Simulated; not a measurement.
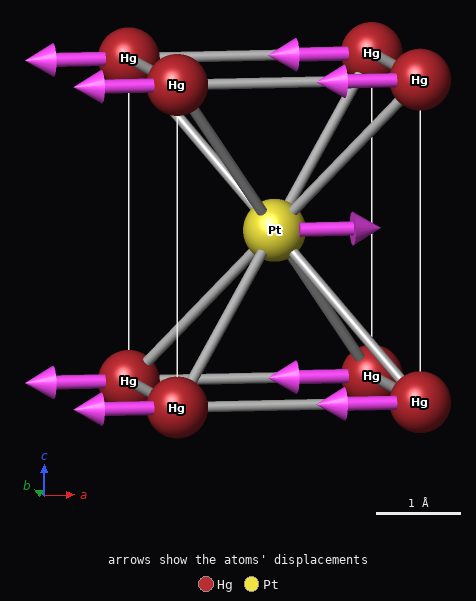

Phonons of solid HgPt, at the zone centre. The optical levels lie at 101 (×2), 151 cm⁻¹. One mode is drawn. Displacements are drawn as pink arrows; their common scale and sign are arbitrary. Style: ball-and-stick. Shown: the cell of the calculation, slightly off an axis.

The calculation used DFT PBEsol, scalar-relativistic, plane waves, PAW. (plane-wave cutoff 420 eV; k-point mesh 14 × 14 × 12; occupations fermi dirac; smearing width 0.15 eV; no spin polarisation)

The frequencies depend somewhat on the k-mesh and the smearing.

Question: To which level does it belong?

Answer: The level at 101 cm⁻¹. This is the E_u mode (doubly degenerate; one member of the set is drawn), the lowest optical level, infrared-active by symmetry. The Pt sublattice moves against the Hg sublattice, along a; the kinetic energy is shared as Pt 51 %, Hg 49 %. The crystal is a metal, so free carriers screen the infrared response.

A run of the PBEsol phonon calculation behind this needed 1.8 min (wall time) on one thread of Arm Neoverse V2, with a peak memory of 1.1 GiB. The host was shared, so the time is rough. The program was a development build.
